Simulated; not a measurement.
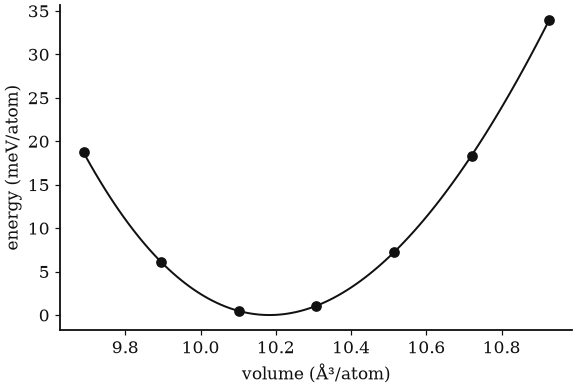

The plot gives the computed energy against volume for VO₂, space group P4_2/mnm (No. 136).

Cell as given: a = 4.507 Å, b = 4.507 Å, c = 3.044 Å, α = 90.00°, β = 90.00°, γ = 90.00°; 6 atoms.

Calculation: plane-wave DFT, collinear spins; energies at scaled volumes of the given cell, shape and fractions fixed, counted from the fit's minimum, third-order Birch-Murnaghan fit. Level: rPW86-PBE, collinear spin.

```
       setting        value
        k mesh        6×6×9
   occupations  Fermi–Dirac
smearing width      0.05 eV
    potentials   built-in PAW
   wave cutoff       420 eV
density cutoff      1680 eV
```

How stiff is the solid, and where is its volume at rest?

Answer. A third-order Birch–Murnaghan fit gives V0 = 10.18 Å³/atom, B0 = 228 GPa and B′ = 4.5.

Caveats: the functional was run on potentials made for another functional; the atomic fractions, and in a volume scan the shape, are frozen while scaling, which makes layered, chain and framework solids too stiff.

Run time: the rPW86-PBE equation of state behind this (6 atoms in its input) took 33 s on 2 threads of Intel Xeon Platinum 8581C (Emerald Rapids). The host was shared, so the time is rough. The program was a development build.
